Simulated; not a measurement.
## Two runs on Al₂O₃

System: Al₂O₃ (Cm, 5 atoms in the cell).
Method of run 1: DFT PBE, scalar-relativistic, plane waves, PAW, no spin polarisation.

The structure derives from a Materials Project entry. Text and figures count atoms from 1; the logs count them from 0 in places.

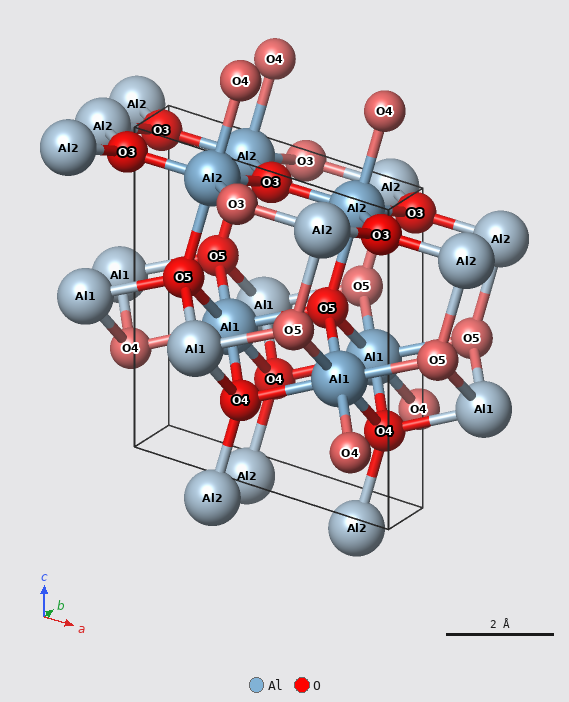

**Figure 1.** The input geometry (ball-and-stick view of the cell 2 times as large as that of the calculation, set on its symmetry axes, seen slightly off an axis; neighbours outside the cell are drawn fainter; atoms are numbered from 1 in the order of the input).

## Input file, run 1
```yaml
crystal:
  lattice:
    - [1.5173981274, 0.8497881108, 5.8350819569]
    - [-1.5173981274, 0.8497881108, 5.8350819569]
    - [0.0, -1.6995762216, 5.8350819569]
  atoms:
    - { symbol: Al, position: [0.8070510711, 0.8070510711, 0.8070510711] }
    - { symbol: Al, position: [0.3068118166, 0.3068118166, 0.3068118166] }
    - { symbol: O, position: [0.9718033348, 0.9718033348, 0.9718033348] }
    - { symbol: O, position: [0.4178720002, 0.4178720002, 0.4178720002] }
    - { symbol: O, position: [0.1934607572, 0.1934607572, 0.1934607572] }
basis:
  ecutwfc: 420
kpoints:
  mp_grid: { grid: [12, 12, 12] }
hamiltonian:
  xc: pbe
scf:
  occupations: { method: gaussian, width: 0.05 }
output:
  forces: true
  stress: true
  eigenvalues: true
```

Launched with:
```bash
dft run input.yaml --threads 1 --pin off --max-ram 2560MiB --backend cpu --events-out ev --progress --plain --runs-dir out
```

Hardware: 1 thread of Arm Neoverse N1, 54 GiB of memory available, shared host.

## Output, shortened to warnings, some set-up lines, iterations and results (run 1)
```
Basis set: ecut = 420 eV, 859 PW (Γ), FFT grids on a1−a3, a2−a3, a3, exchange–correlation on 40×40×90 points (8 copies of the dense FFT grid, shifted against one another)
Symmetry: 2 space group operations
k-points: 476 of 1728 (time reversal used)
Initial density: superposition of atomic densities (neutral atoms: chi_scale 0, normalization atom), corrected by the library's trained network
[...]
SCF iter   1: F=—  HF=-2784.285371 eV  |F-HF|=—  |Δ(HF+E_count)|=         —  Δρ=2.56e-3  dr2=4.87e-3  ethr=1.77e-3  ⟨swp⟩=5.8  Hψ=46594  notcnv=0
SCF iter   2: F=—  HF=-2784.284754 eV  |F-HF|=—  |Δ(HF+E_count)|=   6.18e-4  Δρ=9.70e-4  dr2=3.79e-4  ethr=2.03e-5  ⟨swp⟩=2.2  Hψ=17298  notcnv=0  defer=9
SCF iter   3: F=—  HF=-2784.284910 eV  |F-HF|=—  |Δ(HF+E_count)|=   1.56e-4  Δρ=3.72e-4  dr2=3.22e-5  ethr=1.58e-6  ⟨swp⟩=2.8  Hψ=11730  notcnv=0
SCF iter   4: F=—  HF=-2784.285073 eV  |F-HF|=—  |Δ(HF+E_count)|=   1.64e-4  Δρ=7.18e-5  dr2=9.77e-7  ethr=1.34e-7  ⟨swp⟩=2.0  Hψ=11847  notcnv=0
SCF iter   5: F=-2784.285074 eV  HF=-2784.285074 eV  |F-HF|=2.31e-8  |Δ(HF+E_count)|=   7.81e-7  Δρ=1.47e-5  dr2=5.75e-8  ethr=4.07e-9  ⟨swp⟩=2.0  Hψ=11903  notcnv=0
SCF iter   6: F=-2784.285074 eV  HF=-2784.285074 eV  |F-HF|=8.47e-10  |Δ(HF+E_count)|=   3.92e-8  Δρ=4.39e-6  dr2=5.80e-9  ethr=2.40e-10  ⟨swp⟩=2.0  Hψ=27270  notcnv=0
SCF 1 converged in 6 iterations: F = -2784.285074 eV  dr2 = 5.80e-9
SCF converged after 6 iterations
Free energy (F): -2784.285074 eV
Harris-Foulkes:  -2784.285074 eV  (|F-HF|=8.47e-10)
Internal energy: -2784.285074 eV  (E = F + TS)
E sigma→0 (E₀):  -2784.285074 eV
Fermi energy:    9.942081 eV
--- Per-component energies (eV) ---
  E_band       = 18.830020
  E_kinetic    = 590.384198
  E_local      = -1035.641716  (includes V_loc(G=0)·N_el)
  E_nonlocal   = 162.813625
  E_hartree    = 382.915238
  E_xc         = -306.158755
  E_vxc        = -347.603652  (∫ρ·V_xc dr)
  E_paw        = -1411.147175  (= ΣΔE_a)
  E_vpaw       = -116.959812  (= ΣTr[D̂ρ^β])
  E_aug_tail   = 0.007624  (compensation charges beyond the density's cutoff)
  E_ewald      = -1167.458114
  E_smearing   = -0.000000  (= −TS)
  E_closure    = 0.000000  (closes the sum)
  Σ components = -2784.285074   (vs F -2784.285074, Δ=0.00e0)
--- Forces (eV/Å), atoms counted from 1 ---
  atom   1  Al    -0.00000000    -0.02648120    -0.06239925
  atom   2  Al     0.00000000     0.66900385     0.03735205
  atom   3  O     -0.00000000    -0.85167121    -0.00346771
  atom   4  O      0.00000000     0.16753116    -0.11612348
  atom   5  O      0.00000000     0.04162230     0.14463363
  max |Σ_I F_I| component: 4.90e-6 eV/Å
--- Stress (GPa, compression-positive) ---
        4.374912       0.000000       0.000000
        0.000000      15.340333      -0.524365
        0.000000      -0.524379       2.890236
  P = ⅓ Tr σ = 7.5352 GPa (75.352 kbar)
```

The input of run 2 differs as follows (lines with − go, lines with + come):
```diff
-  mp_grid: { grid: [12, 12, 12] }
+  mp_grid: { grid: [12, 11, 13] }
+  max_iter: 60
```

What does this change do to the results?

The free energy of run 2 is 0.01 meV per atom higher, which comes mainly from the change of mesh; a solver setting shouldn't move a converged energy. The number of SCF iterations is the same. The irreducible k-points go from 476 to 859. On the same kind of shared host run 2 took about 1.7 times as long.

## Output, shortened to warnings, some set-up lines, iterations and results (run 2)
```
Warning: crystal.symmetry: narrowed to the stabiliser of the k-point mesh — unitary ops 2 → 1; excluded 1 operation that carries a point of the 12×11×13 mesh (shift [0, 0, 0]) off the mesh (the run samples exactly the mesh kpoints.mp_grid names, as under crystal.symmetry.detect: false, and its converged state has the mesh's symmetry, not the crystal's; ε∞, the Born charges and the force constants …
Basis set: ecut = 420 eV, 859 PW (Γ), FFT grids on a1−a3, a2−a3, a3, exchange–correlation on 40×40×90 points (8 copies of the dense FFT grid, shifted against one another)
Symmetry: 1 space group operations
k-points: 859 of 1716 (time reversal used)
Initial density: superposition of atomic densities (neutral atoms: chi_scale 0, normalization atom), corrected by the library's trained network
[...]
SCF iter   1: F=—  HF=-2784.285337 eV  |F-HF|=—  |Δ(HF+E_count)|=         —  Δρ=2.56e-3  dr2=4.87e-3  ethr=1.77e-3  ⟨swp⟩=5.8  Hψ=84208  notcnv=0
SCF iter   2: F=—  HF=-2784.284724 eV  |F-HF|=—  |Δ(HF+E_count)|=   6.13e-4  Δρ=9.70e-4  dr2=3.80e-4  ethr=2.03e-5  ⟨swp⟩=2.2  Hψ=31250  notcnv=0  defer=10
SCF iter   3: F=—  HF=-2784.284880 eV  |F-HF|=—  |Δ(HF+E_count)|=   1.56e-4  Δρ=3.72e-4  dr2=3.23e-5  ethr=1.58e-6  ⟨swp⟩=2.8  Hψ=21039  notcnv=0
SCF iter   4: F=—  HF=-2784.285044 eV  |F-HF|=—  |Δ(HF+E_count)|=   1.64e-4  Δρ=7.19e-5  dr2=9.76e-7  ethr=1.34e-7  ⟨swp⟩=2.0  Hψ=21295  notcnv=0
SCF iter   5: F=-2784.285045 eV  HF=-2784.285045 eV  |F-HF|=2.31e-8  |Δ(HF+E_count)|=   7.86e-7  Δρ=1.47e-5  dr2=5.74e-8  ethr=4.07e-9  ⟨swp⟩=2.0  Hψ=21475  notcnv=0
SCF iter   6: F=-2784.285045 eV  HF=-2784.285045 eV  |F-HF|=8.20e-10  |Δ(HF+E_count)|=   3.92e-8  Δρ=4.39e-6  dr2=5.81e-9  ethr=2.39e-10  ⟨swp⟩=2.0  Hψ=49249  notcnv=0
SCF 1 converged in 6 iterations: F = -2784.285045 eV  dr2 = 5.81e-9
SCF converged after 6 iterations
Free energy (F): -2784.285045 eV
Harris-Foulkes:  -2784.285045 eV  (|F-HF|=8.20e-10)
Internal energy: -2784.285045 eV  (E = F + TS)
E sigma→0 (E₀):  -2784.285045 eV
Fermi energy:    9.942079 eV
--- Per-component energies (eV) ---
  E_band       = 18.830004
  E_kinetic    = 590.384888
  E_local      = -1035.641776  (includes V_loc(G=0)·N_el)
  E_nonlocal   = 162.813029
  E_hartree    = 382.915244
  E_xc         = -306.158932
  E_vxc        = -347.603881  (∫ρ·V_xc dr)
  E_paw        = -1411.147008  (= ΣΔE_a)
  E_vpaw       = -116.959649  (= ΣTr[D̂ρ^β])
  E_aug_tail   = 0.007624  (compensation charges beyond the density's cutoff)
  E_ewald      = -1167.458114
  E_smearing   = -0.000000  (= −TS)
  E_closure    = -0.000000  (closes the sum)
  Σ components = -2784.285045   (vs F -2784.285045, Δ=0.00e0)
--- Forces (eV/Å), atoms counted from 1 ---
  atom   1  Al     0.00000077    -0.02647870    -0.06239522
  atom   2  Al     0.00000083     0.66901123     0.03735800
  atom   3  O     -0.00000151    -0.85167653    -0.00347051
  atom   4  O      0.00000069     0.16752952    -0.11612668
  atom   5  O     -0.00000078     0.04161942     0.14462971
  max |Σ_I F_I| component: 4.94e-6 eV/Å
--- Stress (GPa, compression-positive) ---
        4.374334      -0.000061      -0.000006
       -0.000061      15.340692      -0.524429
       -0.000006      -0.524444       2.889678
  P = ⅓ Tr σ = 7.5349 GPa (75.349 kbar)
```

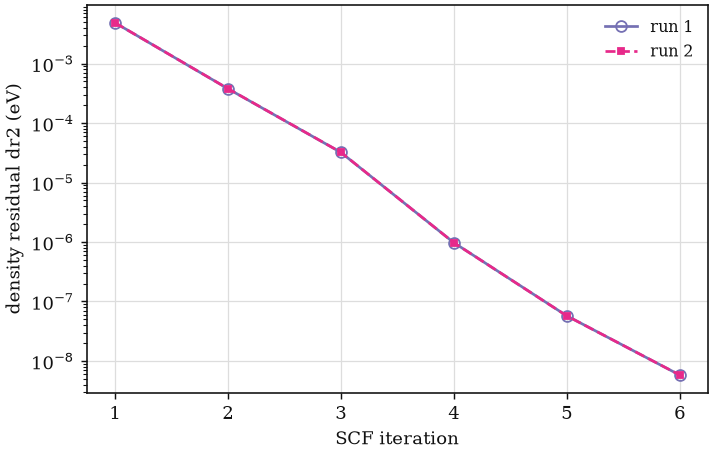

**Figure 2.** Convergence of the two runs: density residual dr2 against the SCF iteration. Run 1 takes 6 iterations in all, and run 2 takes 6.

## The two runs side by side

```tsv
quantity	run 1	run 2
outcome	converged	converged
free energy per atom (eV)	−556.8570	−556.8570
gap on the mesh (eV)	4.31	4.31
pressure (GPa)	7.54	7.53
largest force (eV/Å)	0.852	0.852
SCF iterations	6	6
irreducible k-points	476	859
plane waves at Γ	859	859
wall time (shared host)	57 s	98 s
```

For run 2: The input was spoiled on purpose: a mesh that breaks the symmetry (`kpoints.mp_grid.grid`). It hardly changed the energy here: the run converged to that of the sound run within 1 meV per atom. Warnings: the k-point mesh lowers the symmetry that the run can use.
